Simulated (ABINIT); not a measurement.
Phonon calculation, with input and output: Ga (part 2 of 2)

Ga (C2/c, 2 atoms in the cell); Kohn-Sham DFT of a periodic cell, PBEsol, PseudoDojo NC SR PBEsol v0.4.1 standard, no spin polarisation (ABINIT 10.8.3); cutoff 1088.46 eV, 10×10×8 k-mesh, fermi-dirac of 0.1 eV. The structure derives from an entry of the Crystallography Open Database.

Geometry of the input (Å; fractional positions):
```
1.3487  -4.0200  -0.0459
1.3487  4.0200  -0.0459
-0.2250  0.0000  3.3244
Ga 0.1331  0.8669  0.7500
Ga 0.8669  0.1331  0.2500
```

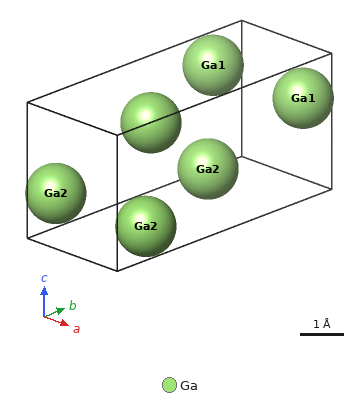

The input geometry (spheres-only view of the cell 2 times as large as that of the calculation, set on its symmetry axes, seen at an oblique angle; atoms are numbered from 1 in the order of the input). An atom can appear more than once, as a periodic image.

## The program's output, continued
```
--- !EnergyTerms
iteration_state     : {dtset: 1, }
comment             : Components of total free energy in Hartree
kinetic             :  1.25208230360667E+02
hartree             :  3.94200832274397E+01
xc                  : -4.14139098663157E+01
Ewald energy        : -9.75960220141820E+01
psp_core            :  5.25098996398933E+00
local_psp           : -1.07494421153361E+02
non_local_psp       : -7.60754849318537E+01
internal            : -1.52700534413616E+02
'-kT*entropy'       : -9.75455911943392E-04
total_energy        : -1.52701509869528E+02
total_energy_eV     : -4.15521976540420E+03
band_energy         : -6.36129803142053E+00
...

 Cartesian components of stress tensor (hartree/bohr^3)
  sigma(1 1)= -6.95711090E-05  sigma(3 2)=  0.00000000E+00
  sigma(2 2)=  2.62703487E-05  sigma(3 1)= -2.81540889E-05
  sigma(3 3)=  3.47608956E-05  sigma(2 1)=  0.00000000E+00

-Cartesian components of stress tensor (GPa)         [Pressure=  8.3750E-02 GPa]
- sigma(1 1)= -2.04685269E+00  sigma(3 2)=  0.00000000E+00
- sigma(2 2)=  7.72900344E-01  sigma(3 1)= -8.28321892E-01
- sigma(3 3)=  1.02270086E+00  sigma(2 1)=  0.00000000E+00

================================================================================
== DATASET  2 ==================================================================

--- !DatasetInfo
iteration_state: {dtset: 2, }
dimensions: {natom: 2, nkpt: 404, mband: 21, nsppol: 1, nspinor: 1, nspden: 1, mpw: 2951, }
cutoff_energies: {ecut:  40.0, pawecutdg:  -1.0, }
electrons: {nelect:   2.60000000E+01, charge:   0.00000000E+00, occopt:   3.00000000E+00, tsmear:   3.67493222E-03, }
meta: {optdriver: 1, rfphon: 1, }
...

 mkfilename : getwfk/=0, take file _WFK from output of DATASET   1.

 Real(R)+Recip(G) space primitive vectors, cartesian coordinates (Bohr,Bohr^-1):
 R(1)=  2.5487562 -7.5967668 -0.0866923  G(1)=  0.1966268 -0.0658175  0.0133077
 R(2)=  2.5487562  7.5967668 -0.0866923  G(2)=  0.1966268  0.0658175  0.0133077
 R(3)= -0.4251803  0.0000000  6.2822294  G(3)=  0.0054267  0.0000000  0.1595464
 Unit cell volume ucvol=  2.4271687E+02 bohr^3
 Angles (23,13,12)=  9.18493117E+01  9.18493117E+01  1.42886257E+02 degrees
 setup1 : take into account q-point for computing boxcut.

 getcut: wavevector=  0.0000  0.0000  0.0000  ngfft=  48  48  36
         ecut(hartree)=     40.000   => boxcut(ratio)=   2.00947
--------------------------------------------------------------------------------

 ==>  initialize data related to q vector <==

 The list of irreducible perturbations for this q vector is:
    1)    idir= 1    ipert=   1
    2)    idir= 3    ipert=   1

================================================================================

 The perturbation idir=   2  ipert=   1 is
 symmetric of a previously calculated perturbation.
 So, its SCF calculation is not needed.

 The perturbation idir=   1  ipert=   2 is
 symmetric of a previously calculated perturbation.
 So, its SCF calculation is not needed.

 The perturbation idir=   2  ipert=   2 is
 symmetric of a previously calculated perturbation.
 So, its SCF calculation is not needed.

 The perturbation idir=   3  ipert=   2 is
 symmetric of a previously calculated perturbation.
 So, its SCF calculation is not needed.

--------------------------------------------------------------------------------
 Perturbation wavevector (in red.coord.)   0.000000  0.000000  0.000000
 Perturbation : displacement of atom   1   along direction   1
 The set of symmetries contains only one element for this perturbation.
 symkpt : not enough symmetry to change the number of k points.

--------------------------------------------------------------------------------

--------------------------------------------------------------------------------

 dfpt_looppert : total number of electrons, from k and k+q
  fully or partially occupied states are    2.600000E+01 and    2.600000E+01.
 Initialisation of the first-order wave-functions :
  ireadwf=   0

--- !BeginCycle
iteration_state: {dtset: 2, }
solver: {iscf: 7, nstep: 80, nline: 4, wfoptalg: 0, }
tolerances: {tolvrs: 1.00E-08, }
...

     iter   2DEtotal(Ha)        deltaE(Ha) residm    vres2
-ETOT  1   19.343781561630     -3.894E+04 1.988E+01 7.009E+02
 ETOT  2   3.2212302956136     -1.612E+01 4.651E-01 1.839E+03
 ETOT  3   2.7917463409499     -4.295E-01 3.200E-02 2.521E+02
 ETOT  4   2.7419768773211     -4.977E-02 6.832E-03 8.762E+00
 ETOT  5   2.7404414435255     -1.535E-03 1.323E-03 1.017E+00
 ETOT  6   2.7402618350275     -1.796E-04 8.517E-04 2.154E-02
 ETOT  7   2.7402588661530     -2.969E-06 1.473E-04 1.954E-03
 ETOT  8   2.7402585194463     -3.467E-07 1.007E-04 5.446E-05
 ETOT  9   2.7402585084596     -1.099E-08 1.796E-05 8.484E-07
 ETOT 10   2.7402585083214     -1.382E-10 1.183E-05 1.134E-09

 At SCF step   10       vres2   =  1.13E-09 < tolvrs=  1.00E-08 =>converged.
================================================================================

 ----iterations are completed or convergence reached----

 Mean square residual over all n,k,spin=   19.439E-10; max=  11.832E-06

 2DEtotal=    0.2740258508E+01 Ha. Also 2DEtotal=    0.745662326838E+02 eV
    (2DErelax=   -3.8957763564E+04 Ha. 2DEnonrelax=    3.8960503823E+04 Ha)
    (  non-var. 2DEtotal :    2.7402514037E+00 Ha)

--------------------------------------------------------------------------------
 Perturbation wavevector (in red.coord.)   0.000000  0.000000  0.000000
 Perturbation : displacement of atom   1   along direction   3
 The set of symmetries contains only one element for this perturbation.
 symkpt : not enough symmetry to change the number of k points.

--------------------------------------------------------------------------------

--------------------------------------------------------------------------------

 dfpt_looppert : total number of electrons, from k and k+q
  fully or partially occupied states are    2.600000E+01 and    2.600000E+01.
 Initialisation of the first-order wave-functions :
  ireadwf=   0

--- !BeginCycle
iteration_state: {dtset: 2, }
solver: {iscf: 7, nstep: 80, nline: 4, wfoptalg: 0, }
tolerances: {tolvrs: 1.00E-08, }
...

     iter   2DEtotal(Ha)        deltaE(Ha) residm    vres2
-ETOT  1   10.923017788570     -2.398E+04 1.283E+01 3.247E+02
 ETOT  2  0.99040934308198     -9.933E+00 2.278E-01 7.891E+02
 ETOT  3  0.76277781587908     -2.276E-01 1.291E-02 1.092E+02
 ETOT  4  0.73741986163861     -2.536E-02 2.614E-03 1.088E+01
 ETOT  5  0.73454898932016     -2.871E-03 3.892E-04 1.203E-01
 ETOT  6  0.73452037397567     -2.862E-05 1.380E-04 6.400E-03
 ETOT  7  0.73451889793853     -1.476E-06 4.034E-05 1.006E-04
 ETOT  8  0.73451887165049     -2.629E-08 1.703E-05 9.074E-08
 ETOT  9  0.73451887157773     -6.912E-11 4.917E-06 7.071E-09

 At SCF step    9       vres2   =  7.07E-09 < tolvrs=  1.00E-08 =>converged.
================================================================================

 ----iterations are completed or convergence reached----

 Mean square residual over all n,k,spin=   10.706E-10; max=  49.167E-07

 2DEtotal=    0.7345188716E+00 Ha. Also 2DEtotal=    0.199872767195E+02 eV
    (2DErelax=   -2.3989654857E+04 Ha. 2DEnonrelax=    2.3990389376E+04 Ha)
    (  non-var. 2DEtotal :    7.3451132028E-01 Ha)

================================================================================

 ---- first-order wavefunction calculations are completed ----

 ==> Compute Derivative Database <==

  Dynamical matrix, in cartesian coordinates,
   if specified in the inputs, asr has been imposed
     j1       j2             matrix element
  dir pert dir pert     real part    imaginary part

   1    1   1    1         0.0028196002         0.0000000000
   1    1   3    1         0.0029753231         0.0000000000
   1    1   1    2        -0.0028196002        -0.0000000000
   1    1   3    2        -0.0029753231        -0.0000000000

   2    1   2    1         0.0471870976        -0.0000000000
   2    1   2    2        -0.0471870976         0.0000000000

   3    1   1    1         0.0029753231         0.0000000000
   3    1   3    1         0.0190413570         0.0000000000
   3    1   1    2        -0.0029753231        -0.0000000000
   3    1   3    2        -0.0190413570        -0.0000000000

   1    2   1    1        -0.0028196002         0.0000000000
   1    2   3    1        -0.0029753231         0.0000000000
   1    2   1    2         0.0028196002        -0.0000000000
   1    2   3    2         0.0029753231        -0.0000000000

   2    2   2    1        -0.0471870976        -0.0000000000
   2    2   2    2         0.0471870976         0.0000000000

   3    2   1    1        -0.0029753231         0.0000000000
   3    2   3    1        -0.0190413570         0.0000000000
   3    2   1    2         0.0029753231        -0.0000000000
   3    2   3    2         0.0190413570        -0.0000000000

  Phonon wavevector (reduced coordinates) :  0.00000  0.00000  0.00000
 Phonon energies in Hartree :
   0.000000E+00  0.000000E+00  0.000000E+00  1.898754E-04  5.549333E-04
   8.617049E-04
 Phonon frequencies in cm-1    :
   0.000000E+00  0.000000E+00  0.000000E+00  4.167284E+01  1.217938E+02
   1.891224E+02

== END DATASET(S) ==============================================================
================================================================================

 -outvars: echo values of variables after computation  --------
            acell      1.8897261259E+00  1.8897261259E+00  1.8897261259E+00 Bohr
           etotal1    -1.5270150987E+02
           etotal2     7.3451887158E-01
            fcart1     8.9357961394E-21  7.4937502262E-04  5.2155047256E-21
                      -8.9357961394E-21 -7.4937502262E-04 -5.2155047256E-21
            fcart2     0.0000000000E+00  0.0000000000E+00  0.0000000000E+00
                       0.0000000000E+00  0.0000000000E+00  0.0000000000E+00
            rprim      1.3487437000E+00 -4.0200358800E+00 -4.5875600000E-02
                       1.3487437000E+00  4.0200358800E+00 -4.5875600000E-02
                      -2.2499572000E-01  0.0000000000E+00  3.3244126300E+00
           strten1    -6.9571108986E-05  2.6270348726E-05  3.4760895646E-05
                       0.0000000000E+00 -2.8154088869E-05  0.0000000000E+00
           strten2     0.0000000000E+00  0.0000000000E+00  0.0000000000E+00
                       0.0000000000E+00  0.0000000000E+00  0.0000000000E+00
           xangst      1.1799969100E+00  2.9502758705E+00  2.4474338725E+00
                       1.2924947700E+00 -2.9502758705E+00  7.8522755750E-01
             xred      1.3305354000E-01  8.6694646000E-01  7.5000000000E-01
                       8.6694646000E-01  1.3305354000E-01  2.5000000000E-01
 Calculation completed.
```

## File anaddb.abo
```
.Version 10.8.3 of ANADDB
================================================================================

 -outvars_anaddb: echo values of input variables ----------------------

 Miscellaneous information :
       eivec         1
         asr         2
      chneut         0
 First list of wavevector (reduced coord.) :
       nph1l         1
       qph1l
                     0.00000000E+00  0.00000000E+00  0.00000000E+00    1.000E+00

================================================================================

 read the DDB information and perform some checks

  ==== Info on the Cryst% object ====
 Real(R)+Recip(G) space primitive vectors, cartesian coordinates (Bohr,Bohr^-1):
 R(1)=  2.5487562 -7.5967668 -0.0866923  G(1)=  0.1966268 -0.0658175  0.0133077
 R(2)=  2.5487562  7.5967668 -0.0866923  G(2)=  0.1966268  0.0658175  0.0133077
 R(3)= -0.4251803  0.0000000  6.2822294  G(3)=  0.0054267  0.0000000  0.1595464
 Unit cell volume ucvol=  2.4271687E+02 bohr^3
 Angles (23,13,12)=  9.18493117E+01  9.18493117E+01  1.42886257E+02 degrees
 Time-reversal symmetry is present
 Reduced atomic positions [iatom, xred, symbol]:
    1)    0.1330535  0.8669465  0.7500000  Ga
    2)    0.8669465  0.1330535  0.2500000  Ga

 DDB file with 3 blocks has been read.

================================================================================

 Treat the first list of vectors

  Phonon wavevector (reduced coordinates) :  0.00000  0.00000  0.00000
 Phonon energies in Hartree :
   0.000000E+00  0.000000E+00  0.000000E+00  1.898754E-04  5.549333E-04
   8.617049E-04
 Phonon frequencies in cm-1    :
   0.000000E+00  0.000000E+00  0.000000E+00  4.167284E+01  1.217938E+02
   1.891224E+02

 Eigendisplacements
 (will be given, for each mode : in cartesian coordinates
   for each atom the real part of the displacement vector,
   then the imaginary part of the displacement vector - absolute values smaller than 1.0d-7 are set to zero)
  Mode number    1   Energy    0.000000E+00
 Attention : low frequency mode.
   (Could be unstable or acoustic mode)
   1  0.00000000E+00  0.00000000E+00 -1.98343019E-03
      0.00000000E+00  0.00000000E+00  0.00000000E+00
   2  0.00000000E+00  0.00000000E+00 -1.98343019E-03
      0.00000000E+00  0.00000000E+00  0.00000000E+00
  Mode number    2   Energy    0.000000E+00
 Attention : low frequency mode.
   (Could be unstable or acoustic mode)
   1  0.00000000E+00  1.98343019E-03  0.00000000E+00
      0.00000000E+00  0.00000000E+00  0.00000000E+00
   2  0.00000000E+00  1.98343019E-03  0.00000000E+00
      0.00000000E+00  0.00000000E+00  0.00000000E+00
  Mode number    3   Energy    0.000000E+00
 Attention : low frequency mode.
   (Could be unstable or acoustic mode)
   1  1.98343019E-03  0.00000000E+00  0.00000000E+00
      0.00000000E+00  0.00000000E+00  0.00000000E+00
   2  1.98343019E-03  0.00000000E+00  0.00000000E+00
      0.00000000E+00  0.00000000E+00  0.00000000E+00
  Mode number    4   Energy    1.898754E-04
   1  1.95286122E-03  0.00000000E+00 -3.46883780E-04
      0.00000000E+00  0.00000000E+00  0.00000000E+00
   2 -1.95286122E-03  0.00000000E+00  3.46883780E-04
      0.00000000E+00  0.00000000E+00  0.00000000E+00
  Mode number    5   Energy    5.549333E-04
   1  3.46883780E-04  0.00000000E+00  1.95286122E-03
      0.00000000E+00  0.00000000E+00  0.00000000E+00
   2 -3.46883780E-04  0.00000000E+00 -1.95286122E-03
      0.00000000E+00  0.00000000E+00  0.00000000E+00
  Mode number    6   Energy    8.617049E-04
   1  0.00000000E+00  1.98343019E-03  0.00000000E+00
      0.00000000E+00  0.00000000E+00  0.00000000E+00
   2  0.00000000E+00 -1.98343019E-03  0.00000000E+00
      0.00000000E+00  0.00000000E+00  0.00000000E+00

 Analysis of degeneracies and characters (maximum tolerance=1.00E-06 a.u.)
 For each vibration mode, or group of modes if degenerate,
 the characters are given for each symmetry operation (see the list in the log file).
 Symmetry characters of vibration mode #   1
       degenerate with vibration modes #   2 to    3
  3.0 -3.0 -1.0  1.0
 Symmetry characters of vibration mode #   4
  1.0  1.0 -1.0 -1.0
 Symmetry characters of vibration mode #   5
  1.0  1.0 -1.0 -1.0
 Symmetry characters of vibration mode #   6
  1.0  1.0  1.0  1.0

================================================================================

 anaddb : the run completed successfully.
```

## Results in brief

| quantity | value |
| --- | --- |
| outcome | converged |
| space group (tolerance 0.01 Å) | C2/c (15) |
| electrons treated | 26 |
| free energy | −4155.2198 eV |
| Fermi energy | 5.874 eV |
| gap on the k-point mesh | none (metallic) |
| pressure | 0.08 GPa |
| largest force (length of the vector) | 0.039 eV/Å |
| wall time | 6 min (CPU time 24 min) |
| peak memory | 1.5 GiB |

## Remarks

Points of doubt noted for this run: atoms not at rest.

Hardware: 4 MPI ranks of Intel Xeon 6975P-C (Granite Rapids). The host was shared with other jobs.
